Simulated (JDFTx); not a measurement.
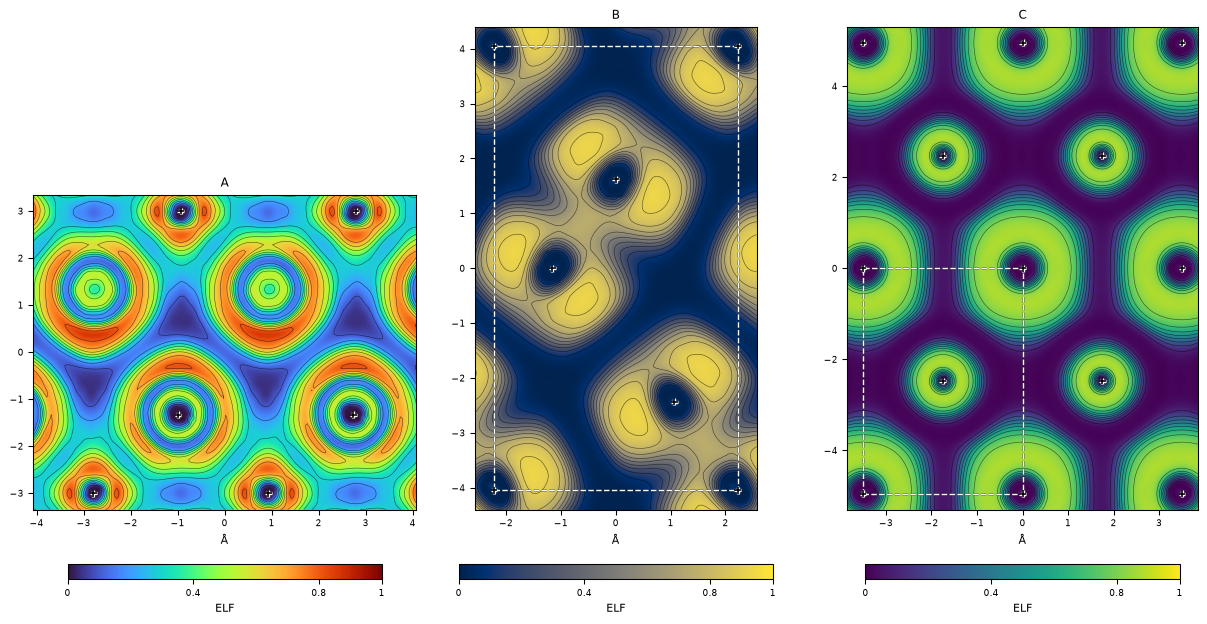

The electron localisation function of 3 systems, each on a plane through atoms (crosses mark nuclei in the plane).

All numbers below come from Kohn-Sham DFT of a periodic cell, PBEsol, PseudoDojo-SR-PBEsol-0.4.1-standard (JDFTx).

System 1: Cl, the (100) plane of the conventional cell. Space group Cmce; not relaxed (largest force 0.4 eV/Å).

```
Cl
1.0
     6.20499    0.00000    0.00000
     0.00000    4.43918    0.00000
     0.00000    0.00000    8.09904
Cl
8
Direct
  0.00000 0.63000 0.40000
  0.50000 0.13000 0.40000
  0.00000 0.87000 0.90000
  0.50000 0.37000 0.90000
  0.00000 0.37000 0.60000
  0.50000 0.87000 0.60000
  0.00000 0.13000 0.10000
  0.50000 0.63000 0.10000
```

System 2: PtSe2, the (011) plane of the conventional cell. Space group P1; changed on purpose from its base cell (atoms moved at random by about 0.05 A); not relaxed (largest force 2.0 eV/Å).

System 3: NaCl, the (101̄) plane of the conventional cell. Space group Pm-3m; a cell that goes back to a database of computed crystals (as listed there, or changed since), not necessarily the ambient phase.

Which map belongs to which system?

Panel A is system 2, PtSe2: the plane holds Pt and Se. Pt–Se (2.46 Å): the ELF is about 0.50 at the midpoint. Panel B is system 1, Cl: the plane holds Cl. Cl–Cl (1.99 Å): the ELF peaks at about 0.75 between the atoms. Panel C is system 3, NaCl: the plane holds Cl and Na. Na–Cl (3.03 Å): the ELF peaks at about 0.90 in the valence shell of Cl, 0.8 Å from its nucleus, and is about 0.35 at the midpoint (an ionic contact with no shared pair).

Wall-clock times: PBEsol equation of state (4 atoms), 2.4 min; PBEsol single point (2 runs, 2 to 3 atoms), 69 s to 24 min each. They ran on one thread of various Arm Neoverse and Intel Xeon processors. Launch command of the longest: `jdftx -c 1 -i PtSe2.in -o PtSe2.out`. The times give a sense of scale, and aren't a controlled comparison. The hosts were shared, so the times are rough.
